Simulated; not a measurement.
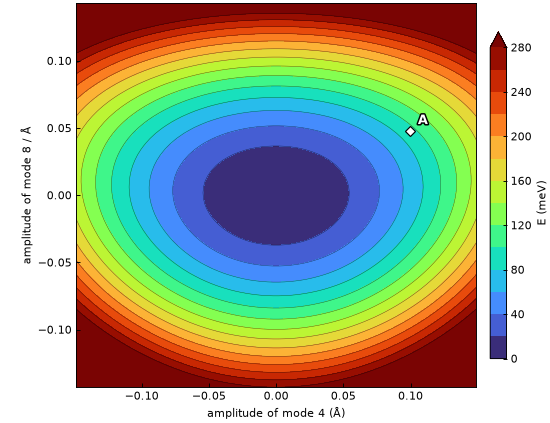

Te₂Mo (P-6m2, No. 187; 3 atoms in the cell). 
- The energy is mapped over two normal modes frozen in (zone-centre modes of the 3-atom cell of this scan).
- The first coordinate is: amplitude of mode 4 (120 cm⁻¹), largest displacement; the second: amplitude of mode 8 (246 cm⁻¹), largest displacement.
- Nothing is relaxed (the cell and all other modes fixed).
- The grid has 7 × 7 points; 28 points were computed and 21 follow by symmetry.
- Points are written as (first, second).
- Energies are in meV per cell, from the lowest grid point.
- All numbers below come from DFT LDA+D3(BJ), scalar-relativistic, plane waves, PAW. Settings: cutoff 420 eV, k-mesh 9×9×4 in the order of the run's cell vectors, gaussian smearing 0.05 eV, no spin polarisation.

In the figure: filled contours, one colour for all values above the top of the scale, the point A. Between grid points the surface is interpolated.

Is A at rest? If not, where is it pushed?

Answer. A, at (0.099 Å, 0.048 Å), is not a stationary point. The computed force is 1200 meV for each Å towards smaller values of the first coordinate and 1300 meV for each Å towards smaller values of the second coordinate.

Run time: the run behind this (3 atoms in its input) took 14 min on one thread of Arm Neoverse N1. Launch command: `dft run input.yaml --threads 1 --pin off --max-ram 2048MiB --backend cpu --events-out ev --progress --plain --runs-dir out`. The host was shared, and the program was a development build.
